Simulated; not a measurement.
**Single-point calculation, with input and output: Zr15SiO32 (charge −1) (part 3 of 3)**

Continued. System: Zr15SiO32 (defect cell, 48 atoms in the cell, total charge −1). Method: DFT PBE, scalar-relativistic, plane waves, PAW, spin-polarised; cutoff 420 eV, 2×2×2 k-mesh, Gaussian smearing of 0.05 eV, collinear spins. The structure derives from an entry of the Crystallography Open Database.

**Output, continued**
```
--- Löwdin populations: 48 sites ---
  site symbol       q [e]    m [muB]
     0     Si      2.4484     0.0000
     1     Zr     10.6035     0.0000
     2     Zr     10.6163     0.0000
     3     Zr     10.6206     0.0000
     4     Zr     10.5764     0.0000
     5     Zr     10.6019     0.0000
     6     Zr     10.6040     0.0000
     7     Zr     10.5945     0.0000
     8     Zr     10.6029     0.0000
     9     Zr     10.6123     0.0000
    10     Zr     10.6138     0.0000
    11     Zr     10.5950     0.0000
    12     Zr     10.6069     0.0000
    13     Zr     10.5903     0.0000
    14     Zr     10.6235     0.0000
    15     Zr     10.6128     0.0000
    16      O      6.7474     0.0000
    17      O      6.6932     0.0000
    18      O      6.6951     0.0000
    19      O      6.7060     0.0000
    20      O      6.7432    -0.0000
    21      O      6.6965    -0.0000
    22      O      6.6976    -0.0000
    23      O      6.6984    -0.0000
    24      O      6.7053     0.0000
    25      O      6.6288    -0.0000
    26      O      6.7095     0.0000
    27      O      6.7067     0.0000
    28      O      6.6591     0.0000
    29      O      6.7074     0.0000
    30      O      6.7015     0.0000
    31      O      6.6912    -0.0000
    32      O      6.7491    -0.0000
    33      O      6.6608    -0.0000
    34      O      6.6448    -0.0000
    35      O      6.6485    -0.0000
    36      O      6.6501    -0.0000
    37      O      6.6391    -0.0000
    38      O      6.7091    -0.0000
    39      O      6.6623    -0.0000
    40      O      6.6584    -0.0000
    41      O      6.6565    -0.0000
    42      O      6.6277    -0.0000
    43      O      6.6482    -0.0000
    44      O      6.6417    -0.0000
    45      O      6.6727    -0.0000
    46      O      6.6436    -0.0000
    47      O      6.6453    -0.0000
  spilling = 0.004595 (of n_electrons = 377.000000)
--- Bader charges: 48 sites ---
  site symbol  charge [e]  shift [e]    m [muB]
     0     Si      3.1590     0.0118     0.0000
     1     Zr      2.5495     0.0004     0.0000
     2     Zr      2.5510     0.0004     0.0000
     3     Zr      2.5459     0.0003     0.0000
     4     Zr      2.5607     0.0002     0.0000
     5     Zr      2.5523     0.0001     0.0000
     6     Zr      2.5448     0.0002     0.0000
     7     Zr      2.5630     0.0001     0.0000
     8     Zr      2.5433     0.0003     0.0000
     9     Zr      2.5475     0.0004     0.0000
    10     Zr      2.5533     0.0002     0.0000
    11     Zr      2.5519     0.0002     0.0000
    12     Zr      2.5501     0.0005     0.0000
    13     Zr      2.5479     0.0003     0.0000
    14     Zr      2.5171     0.0008     0.0000
    15     Zr      2.5502     0.0004     0.0000
    16      O     -1.4491     0.0026     0.0000
    17      O     -1.3280     0.0002     0.0000
    18      O     -1.3285     0.0002     0.0000
    19      O     -1.3355     0.0003     0.0000
    20      O     -1.4487     0.0024     0.0000
    21      O     -1.3280     0.0002     0.0000
    22      O     -1.3306     0.0002     0.0000
    23      O     -1.3346     0.0002     0.0000
    24      O     -1.3340     0.0001     0.0000
    25      O     -1.2631     0.0007     0.0000
    26      O     -1.3403     0.0003     0.0000
    27      O     -1.3416     0.0003     0.0000
    28      O     -1.2925     0.0001     0.0000
    29      O     -1.3338     0.0001     0.0000
    30      O     -1.3418     0.0002     0.0000
    31      O     -1.3321     0.0002     0.0000
    32      O     -1.4785     0.0025     0.0000
    33      O     -1.2826     0.0004     0.0000
    34      O     -1.2815     0.0005     0.0000
    35      O     -1.2828     0.0005     0.0000
    36      O     -1.2759     0.0006     0.0000
    37      O     -1.2730     0.0005     0.0000
    38      O     -1.4288     0.0025     0.0000
    39      O     -1.2842     0.0004     0.0000
    40      O     -1.2832     0.0004     0.0000
    41      O     -1.2883     0.0004     0.0000
    42      O     -1.2693     0.0006     0.0000
    43      O     -1.2708     0.0005     0.0000
    44      O     -1.2744     0.0005     0.0000
    45      O     -1.3967     0.0018     0.0000
    46      O     -1.2771     0.0005     0.0000
    47      O     -1.2783     0.0005     0.0000
  estimated error of the sums over rays = 5.7e-4 e
```

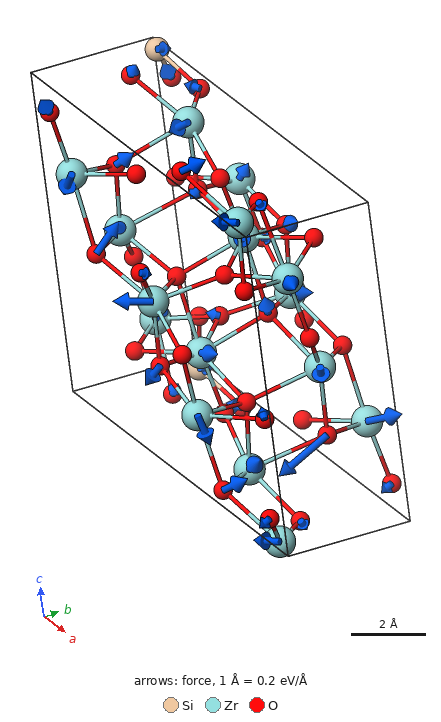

Fig. 1: Forces on the atoms as blue arrows (ball-and-stick view of the cell of the calculation, seen slightly off an axis); the smallest are left out. The largest act on O31 (0.36 eV/Å); Zr14 (0.24 eV/Å); Zr9 (0.23 eV/Å); O25 (0.22 eV/Å), among others. Atoms are counted from 1 in the order of the input and aren't labelled in the picture. The geometry is not a stationary point of this energy.

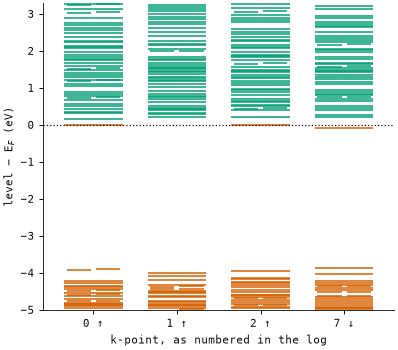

Fig. 2: Kohn–Sham levels near the Fermi level (dotted) at the few k-points that the log prints; levels within 0.02 eV of each other stand side by side. The system is metallic on the full mesh.

Timing: the run behind this (48 atoms in its input) took 3.8 min (wall time) on 4 threads of AMD EPYC 7R43 (Zen 3), with a peak memory of 3.7 GiB. Command: `dft run input.yaml --threads 4 --pin off --max-ram 10240MiB --backend cpu --events-out ev --progress --plain --runs-dir out`. The host was shared, and the program was a development build.
